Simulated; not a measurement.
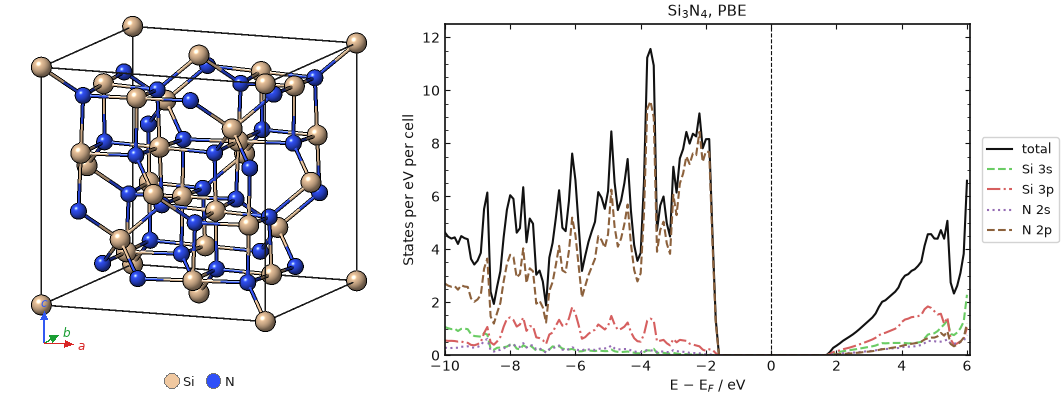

Write a caption that states what the plot shows.

Density of states of Si3N4, space group Fd-3m, 14 atoms in the cell, beside the structure. Method: DFT PBE, scalar-relativistic, plane waves, PAW, no spin polarisation, 6×6×6 k mesh, 420 eV cutoff. Energies are counted from the Fermi level. The partial curves are projected on Löwdin-orthogonalised atomic shells.

There is a gap; over the k points computed it is 3.34 eV. By projected weight, the top eV of the valence band is N 2p almost alone; the bottom eV of the conduction band is Si 3p (45 %), Si 3s (30 %) and N 2s (15 %). The tallest peak in the window is at −3.7 eV; by projected weight it is N 2p (85 %) and Si 3p (10 %).

Timing: a run of the PBE single point behind this took 18 s (wall time) on 4 threads of Intel Xeon at 2.5 GHz (Skylake/Cascade Lake). Shared host; development build.
